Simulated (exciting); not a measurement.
## Energy of Sn along an even scaling of the cell

System: Sn (1 atom in the cell).
Method: Kohn-Sham DFT of a periodic cell, PBE, all-electron LAPW+lo, shipped species files, no spin polarisation (exciting sodium).

The 7 runs differ only in the geometry, by an even scaling of the cell at fixed fractional positions. The structure derives from a Materials Project entry.

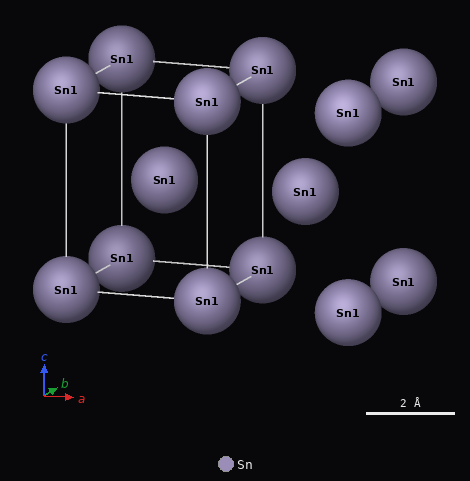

Figure 1. The structure of run 4 (spheres-only view of the cell 2 times as large as that of the calculation, set on its symmetry axes, repeated 2 × 1 × 1, seen slightly off an axis; atoms are numbered from 1 in the order of the input).

### Input of run 4
```
<input>
  <title>Sn</title>
  <structure speciespath="./" tshift="false">
    <crystal scale="1">
      <basevect>-3.262685853485 3.355297551401 4.418825965710</basevect>
      <basevect>3.262685853485 -3.355297551401 4.418825965710</basevect>
      <basevect>3.262685853485 3.355297551401 -4.418825965710</basevect>
    </crystal>
    <species speciesfile="Sn.xml" rmt="2.3">
      <atom coord="0.000000000000 0.000000000000 0.000000000000"/>
    </species>
  </structure>
  <groundstate do="fromscratch" ngridk="11 11 11" rgkmax="9" gmaxvr="14" lmaxapw="10" lmaxmat="10" lmaxvr="8" xctype="GGA_PBE" stype="Fermi Dirac" swidth="0.00183747" nempty="8" ValenceRelativity="iora*" epsengy="1e-05" epspot="1e-05" maxscl="60" tforce="true" outputlevel="normal"/>
</input>
```

Command:
```bash
OMP_NUM_THREADS=1 exciting_smp
```

Lattice vectors (Å) and fractional positions of run 4:
```
  -1.726539    1.775547    2.338342
   1.726539   -1.775547    2.338342
   1.726539    1.775547   -2.338342
Sn  0.000000  0.000000  0.000000
```

Run 6 has the same physical settings and fractional positions; its lattice vectors (Å) are:
```
  -1.749259    1.798912    2.369113
   1.749259   -1.798912    2.369113
   1.749259    1.798912   -2.369113
```

### Results, with one run withheld

```tsv
run	volume per atom (Å³)	free energy per atom, from the lowest run given (meV)
1	26.953	6.91
2	27.526	1.50
3	28.100	0.00
4	28.673	2.40
5	29.247	7.71
6	29.820	?
7	30.394	26.09
```

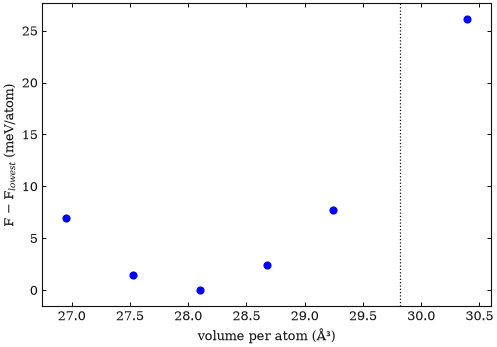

Figure 2. Free energy per atom of the runs given; the dotted line marks run 6.

What should run 6 give?

A cubic polynomial in V^(−2/3) (the Birch–Murnaghan form), fitted to the 6 runs given, misses them by at most 0.09 meV per atom. With x = V^(−2/3) − 0.10732 Å⁻², it reads F = 1.0461 − 1806.3 x + 8.1115e+05 x² + 8.2348e+06 x³ (meV per atom). At run 6 it gives 15.75 meV per atom, and the run itself gives 15.76. The fit has its minimum at 28.013 Å³ per atom, where V d²F/dV² gives 50.1 GPa. Cell shape and fractional positions are held, so this is the stiffness under even scaling; the relaxed bulk modulus wasn't computed.

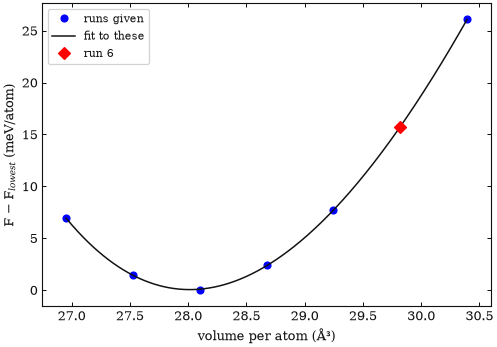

Figure 3. The fit and the withheld run.

### Some lines of the output (run 6)
```
[...]
 DOS at Fermi energy (states/Ha/cell)       :        10.64392695
 Absolute change in total energy   (target) :  0.131284E-03  ( 0.100000E-04)
 Total energy                               :     -6179.08359217
 Fermi energy                               :         0.22719030
 DOS at Fermi energy (states/Ha/cell)       :        10.64392807
 Absolute change in total energy   (target) :  0.473933E-04  ( 0.100000E-04)
 Total energy                               :     -6179.08359442
 DOS at Fermi energy (states/Ha/cell)       :        10.64392732
 Absolute change in total energy   (target) :  0.224610E-05  ( 0.100000E-04)
 Total energy                               :     -6179.08359620
 DOS at Fermi energy (states/Ha/cell)       :        10.64392623
 Absolute change in total energy   (target) :  0.178070E-05  ( 0.100000E-04)
 Total energy                               :     -6179.08359598
 DOS at Fermi energy (states/Ha/cell)       :        10.64392647
```

Wall-clock times: PBE equation of state (6 runs), 1.8 to 2.3 min each; PBE single point, 2.2 min. They ran on one thread of Arm Neoverse V1. Each time covers all that its run computed. The hosts were shared with other jobs.
